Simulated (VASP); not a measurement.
## ZnO: single-point calculation (part 2 of 2)

The same run, continued: ZnO (defect cell, 16 atoms in the cell); Kohn-Sham DFT of a periodic cell, PBEsol, VASP PAW PBE potentials, recommended, no spin polarisation (VASP 6.6.1); cutoff 650 eV, 3×3×2 k-mesh, Gaussian smearing of 0.05 eV. The structure derives from a Materials Project entry. It belongs to a series of runs on one base structure; here: grid = ENCUT=650 dk=0.45 cell=2x2x1 ISMEAR=0 SIGMA=0.05 LREAL=Auto EDIFF=1e-06. The settings are looser than a standard set-up, so the numbers are not reference values.

Geometry of the input (Å; fractional positions):
```
6.5759  0.0000  0.0000
-3.2880  5.6949  0.0000
0.0000  0.0000  7.1304
O  0.0000  0.0000  0.2500
O  0.3333  0.1667  0.7500
O  0.3333  0.6667  0.7500
O  0.8333  0.1667  0.7500
O  0.8333  0.6667  0.7500
O  0.1667  0.3333  0.2500
O  0.6667  0.3333  0.2500
O  0.6667  0.8333  0.2500
Zn -0.0000  0.5000  0.2500
Zn 0.5000  0.0000  0.2500
Zn 0.5000  0.5000  0.2500
Zn 0.0000  0.0000  0.7500
Zn -0.0000  0.5000  0.7500
Zn 0.5000  0.0000  0.7500
Zn 0.5000  0.5000  0.7500
Zn 0.1667  0.8333  0.2500
```

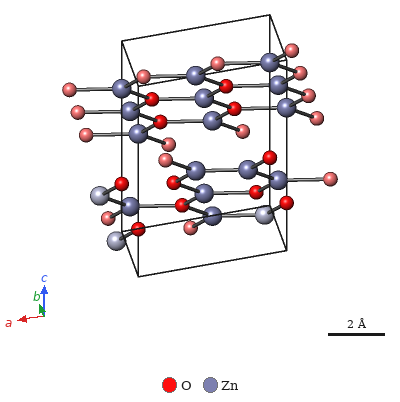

Figure 1. The structure as given in the input (ball-and-stick view of the cell of the calculation, seen at an oblique angle; neighbours outside the cell are drawn fainter).

### Parts of OUTCAR, continued
```
     61      -2.7846      2.00000
     62      -2.6309      2.00000
     63      -2.5037      2.00000
     64      -2.1450      2.00000
     65      -2.0855      2.00000
     66      -1.9578      2.00000
     67      -1.9415      2.00000
     68      -1.6536      2.00000
     69      -1.6235      2.00000
     70      -1.2388      2.00000
     71      -1.1793      2.00000
     72      -0.3413      1.99996
     73       0.0284      0.00000
     74       1.9236      0.00000
     75       1.9775      0.00000
     76       2.0595      0.00000
     77       3.3430      0.00000
     78       3.6016      0.00000
     79       4.0597      0.00000
     80       4.2185      0.00000

 k-point     4 :       0.3333    0.3333    0.0000
  band No.  band energies     occupation
      1     -18.7361      2.00000
      2     -18.5401      2.00000
      3     -17.9315      2.00000
      4     -17.8688      2.00000
      5     -17.7933      2.00000
      6     -17.7183      2.00000
      7     -17.5799      2.00000
      8     -16.3570      2.00000
      9      -9.4012      2.00000
     10      -9.2429      2.00000
     11      -8.6605      2.00000
     12      -8.4605      2.00000
     13      -8.1636      2.00000
     14      -7.8425      2.00000
     15      -7.6282      2.00000
     16      -7.3612      2.00000
     17      -7.2494      2.00000
     18      -7.2241      2.00000
     19      -7.1728      2.00000
     20      -6.9837      2.00000
     21      -6.9462      2.00000
     22      -6.9406      2.00000
     23      -6.9300      2.00000
     24      -6.9009      2.00000
     25      -6.7907      2.00000
     26      -6.7341      2.00000
     27      -6.4910      2.00000
     28      -6.4539      2.00000
     29      -6.4522      2.00000
     30      -6.4187      2.00000
     31      -6.3880      2.00000
     32      -6.3636      2.00000
     33      -6.1338      2.00000
     34      -6.0889      2.00000
     35      -6.0334      2.00000
     36      -6.0042      2.00000
     37      -5.9281      2.00000
     38      -5.9023      2.00000
     39      -5.8584      2.00000
     40      -5.7760      2.00000
     41      -5.6954      2.00000
     42      -5.6721      2.00000
     43      -5.6275      2.00000
     44      -5.5296      2.00000
     45      -5.5003      2.00000
     46      -5.4839      2.00000
     47      -5.4552      2.00000
     48      -5.3209      2.00000
     49      -5.2620      2.00000
     50      -4.8837      2.00000
     51      -4.5776      2.00000
     52      -4.5279      2.00000
     53      -4.2444      2.00000
     54      -3.6308      2.00000
     55      -3.5309      2.00000
     56      -3.1377      2.00000
     57      -3.0792      2.00000
     58      -3.0786      2.00000
     59      -3.0396      2.00000
     60      -3.0322      2.00000
     61      -2.9137      2.00000
     62      -2.7441      2.00000
     63      -2.7176      2.00000
     64      -2.1986      2.00000
     65      -2.1502      2.00000
     66      -2.1198      2.00000
     67      -2.1104      2.00000
     68      -2.0244      2.00000
     69      -1.8843      2.00000
     70      -1.4957      2.00000
     71      -1.0186      2.00000
     72      -0.7355      2.00000
     73       0.2180      0.00000
     74       1.3876      0.00000
     75       1.8083      0.00000
     76       2.9231      0.00000
     77       3.5424      0.00000
     78       3.6717      0.00000
     79       3.7206      0.00000
     80       4.0785      0.00000

 k-point     5 :       0.0000    0.0000    0.5000
  band No.  band energies     occupation
      1     -18.8526      2.00000
      2     -18.4720      2.00000
      3     -18.1673      2.00000
      4     -17.7295      2.00000
      5     -17.6799      2.00000
      6     -17.6166      2.00000
      7     -17.5755      2.00000
      8     -16.3966      2.00000
      9      -9.3999      2.00000
     10      -9.1997      2.00000
     11      -8.6554      2.00000
     12      -8.4583      2.00000
     13      -8.1862      2.00000
     14      -7.9143      2.00000
     15      -7.5789      2.00000
     16      -7.5731      2.00000
     17      -7.2294      2.00000
     18      -7.1969      2.00000
     19      -7.0643      2.00000
     20      -7.0554      2.00000
     21      -6.9209      2.00000
     22      -6.9197      2.00000
     23      -6.7657      2.00000
     24      -6.7319      2.00000
     25      -6.7223      2.00000
     26      -6.6878      2.00000
     27      -6.6426      2.00000
     28      -6.5260      2.00000
     29      -6.5211      2.00000
     30      -6.3853      2.00000
     31      -6.1424      2.00000
     32      -6.0743      2.00000
     33      -6.0736      2.00000
     34      -6.0618      2.00000
     35      -6.0476      2.00000
     36      -6.0394      2.00000
     37      -6.0386      2.00000
     38      -5.9926      2.00000
     39      -5.9804      2.00000
     40      -5.8098      2.00000
     41      -5.6297      2.00000
     42      -5.6263      2.00000
     43      -5.6077      2.00000
     44      -5.6060      2.00000
     45      -5.4267      2.00000
     46      -5.4253      2.00000
     47      -5.3819      2.00000
     48      -5.3672      2.00000
     49      -5.3414      2.00000
     50      -5.2269      2.00000
     51      -5.1929      2.00000
     52      -4.5989      2.00000
     53      -4.5979      2.00000
     54      -4.4724      2.00000
     55      -4.4709      2.00000
     56      -3.5954      2.00000
     57      -3.3820      2.00000
     58      -2.8061      2.00000
     59      -2.6579      2.00000
     60      -2.6447      2.00000
     61      -2.6389      2.00000
     62      -2.4333      2.00000
     63      -2.3947      2.00000
     64      -1.8368      2.00000
     65      -1.7933      2.00000
     66      -1.7012      2.00000
     67      -1.5883      2.00000
     68      -1.5295      2.00000
     69      -1.2358      2.00000
     70      -1.0394      2.00000
     71      -0.7978      2.00000
     72      -0.7967      2.00000
     73       0.6296      0.00000
     74       0.8065      0.00000
     75       1.2793      0.00000
     76       2.7100      0.00000
     77       2.9749      0.00000
     78       3.7056      0.00000
     79       4.2470      0.00000
     80       4.9533      0.00000

 k-point     6 :       0.3333    0.0000    0.5000
  band No.  band energies     occupation
      1     -18.7745      2.00000
      2     -18.5066      2.00000
      3     -18.0553      2.00000
      4     -17.8036      2.00000
      5     -17.7169      2.00000
      6     -17.7123      2.00000
      7     -17.5950      2.00000
      8     -16.3440      2.00000
      9      -9.3955      2.00000
     10      -9.2463      2.00000
     11      -8.6608      2.00000
     12      -8.4548      2.00000
     13      -8.1645      2.00000
     14      -7.8725      2.00000
     15      -7.6252      2.00000
     16      -7.4186      2.00000
     17      -7.2257      2.00000
     18      -7.1959      2.00000
     19      -7.1704      2.00000
     20      -6.9739      2.00000
     21      -6.9399      2.00000
     22      -6.8853      2.00000
     23      -6.8611      2.00000
     24      -6.7604      2.00000
     25      -6.7348      2.00000
     26      -6.7083      2.00000
     27      -6.7009      2.00000
     28      -6.6477      2.00000
     29      -6.4315      2.00000
     30      -6.3708      2.00000
     31      -6.2871      2.00000
     32      -6.2102      2.00000
     33      -6.0995      2.00000
     34      -6.0656      2.00000
     35      -6.0650      2.00000
     36      -6.0177      2.00000
     37      -5.9739      2.00000
     38      -5.9651      2.00000
     39      -5.9065      2.00000
     40      -5.8738      2.00000
     41      -5.7194      2.00000
     42      -5.6544      2.00000
     43      -5.6081      2.00000
     44      -5.5913      2.00000
     45      -5.4980      2.00000
     46      -5.4950      2.00000
     47      -5.4334      2.00000
     48      -5.3790      2.00000
     49      -5.2920      2.00000
     50      -4.9727      2.00000
     51      -4.8312      2.00000
     52      -4.3399      2.00000
     53      -4.2822      2.00000
     54      -4.2149      2.00000
     55      -3.6782      2.00000
     56      -3.3271      2.00000
     57      -3.2961      2.00000
     58      -3.2018      2.00000
     59      -3.1949      2.00000
     60      -2.8645      2.00000
     61      -2.5834      2.00000
     62      -2.5613      2.00000
     63      -2.1607      2.00000
     64      -2.1493      2.00000
     65      -2.0634      2.00000
     66      -1.9718      2.00000
     67      -1.9032      2.00000
     68      -1.7542      2.00000
     69      -1.6168      2.00000
     70      -1.2361      2.00000
     71      -0.9606      2.00000
     72      -0.5209      2.00000
     73      -0.0179      0.00000
     74       1.1599      0.00000
     75       1.2945      0.00000
     76       2.7505      0.00000
     77       3.3485      0.00000
     78       3.8271      0.00000
     79       4.6954      0.00000
     80       4.7905      0.00000

 [... further k-points ...]

------------------------ aborting loop because EDIFF is reached ----------------------------------------

  FORCE on cell =-STRESS in cart. coord.  units (eV):
  Direction    XX          YY          ZZ          XY          YZ          ZX
  --------------------------------------------------------------------------------------
  -------------------------------------------------------------------------------------
  Total        2.0488211     10.5669764     -2.4885015      7.3769389      0.0000000      0.0000000
  in kB       12.2928515     63.4014721    -14.9309180     44.2613638      0.0000000      0.0000000
  external PRESSURE =      20.2544686 kB  Pullay stress =       0.0000000 kB

 VOLUME and BASIS-vectors are now :
 -----------------------------------------------------------------------------
  energy-cutoff  :      650.00
  volume of cell :      267.03
      direct lattice vectors                 reciprocal lattice vectors
     6.575934317  0.000000000  0.000000000     0.152069645  0.087797451  0.000000000
    -3.287967159  5.694926172  0.000000000     0.000000000  0.175594901  0.000000000
     0.000000000  0.000000000  7.130441350     0.000000000  0.000000000  0.140243773

 POSITION                                       TOTAL-FORCE (eV/Angst)
 -----------------------------------------------------------------------------------
      0.00000      0.00000      1.78261        -0.011088      0.006402      0.000000
      1.64398      0.94915      5.34783         0.131346     -0.010285      0.000000
      0.00000      3.79662      5.34783        -0.069813      0.040306      0.000000
      4.93195      0.94915      5.34783        -0.137886      0.079608      0.000000
      3.28797      3.79662      5.34783         0.074580     -0.108606      0.000000
     -0.00000      1.89831      1.78261         0.585600      0.779387      0.000000
      3.28797      1.89831      1.78261        -0.099807      0.057623      0.000000
      1.64398      4.74577      1.78261        -0.382169     -0.896837      0.000000
     -1.64398      2.84746      1.78261         0.600875     -8.887101      0.000000
      3.28797      0.00000      1.78261         7.996893      3.923177      0.000000
      1.64398      2.84746      1.78261        -0.326735      0.188641      0.000000
      0.00000      0.00000      5.34783        -0.153780      0.088785      0.000000
     -1.64398      2.84746      5.34783        -0.026002     -0.177110      0.000000
      3.28797      0.00000      5.34783         0.140381      0.111074      0.000000
      1.64398      2.84746      5.34783         0.025371     -0.014648      0.000000
     -1.64398      4.74577      1.78261        -8.347765      4.819585      0.000000
 -----------------------------------------------------------------------------------
    total drift:                                0.000061     -0.000034      0.000000

  FREE ENERGIE OF THE ION-ELECTRON SYSTEM (eV)
  ---------------------------------------------------
  free  energy   TOTEN  =       -62.8468888428 eV

  energy  without entropy=      -62.8468820717  energy(sigma->0) =      -62.84688546
```

### CONTCAR
```
ZnO
   1.00000000000000
     6.5759343173999998    0.0000000000000000    0.0000000000000000
    -3.2879671585999999    5.6949261723999998    0.0000000000000000
     0.0000000000000000    0.0000000000000000    7.1304413499999999
  O               Zn
     8     8
Direct
     0.0000000000000000    0.0000000000000000    0.2500000000000000
     0.3333333333999988    0.1666666666000012    0.7500000000000000
     0.3333333333999988    0.6666666666000012    0.7500000000000000
     0.8333333332999970    0.1666666666000012    0.7500000000000000
     0.8333333332999970    0.6666666666000012    0.7500000000000000
     0.1666666666000012    0.3333333333999988    0.2500000000000000
     0.6666666666000012    0.3333333333999988    0.2500000000000000
     0.6666666666000012    0.8333333332999970    0.2500000000000000
     0.0000000000000000    0.5000000000000000    0.2500000000000000
     0.5000000000000000    0.0000000000000000    0.2500000000000000
     0.5000000000000000    0.5000000000000000    0.2500000000000000
     0.0000000000000000    0.0000000000000000    0.7500000000000000
     0.0000000000000000    0.5000000000000000    0.7500000000000000
     0.5000000000000000    0.0000000000000000    0.7500000000000000
     0.5000000000000000    0.5000000000000000    0.7500000000000000
     0.1666666666000012    0.8333333332999970    0.2500000000000000

  0.00000000E+00  0.00000000E+00  0.00000000E+00
  0.00000000E+00  0.00000000E+00  0.00000000E+00
  0.00000000E+00  0.00000000E+00  0.00000000E+00
  0.00000000E+00  0.00000000E+00  0.00000000E+00
  0.00000000E+00  0.00000000E+00  0.00000000E+00
  0.00000000E+00  0.00000000E+00  0.00000000E+00
  0.00000000E+00  0.00000000E+00  0.00000000E+00
  0.00000000E+00  0.00000000E+00  0.00000000E+00
  0.00000000E+00  0.00000000E+00  0.00000000E+00
  0.00000000E+00  0.00000000E+00  0.00000000E+00
  0.00000000E+00  0.00000000E+00  0.00000000E+00
  0.00000000E+00  0.00000000E+00  0.00000000E+00
  0.00000000E+00  0.00000000E+00  0.00000000E+00
  0.00000000E+00  0.00000000E+00  0.00000000E+00
  0.00000000E+00  0.00000000E+00  0.00000000E+00
  0.00000000E+00  0.00000000E+00  0.00000000E+00
```

### Summary

| quantity | value |
| --- | --- |
| outcome | converged |
| electrons treated | 144 |
| free energy | −62.8469 eV |
| Fermi energy | −0.195 eV |
| gap on the k-point mesh | 0.27 eV |
| pressure | 2.03 GPa |
| largest force (length of the vector) | 9.639 eV/Å |
| hardware | 1 thread of Intel Xeon (Emerald Rapids), 360 GiB of memory available, shared host |
| wall time | 5.6 min |
| peak memory | 0.5 GiB |

### Notes

Settings noted for this run: grid = ENCUT=650 dk=0.45 cell=2x2x1 ISMEAR=0 SIGMA=0.05 LREAL=Auto EDIFF=1e-06. The settings depart from the standard set-up of this series, which can bear on the numbers.
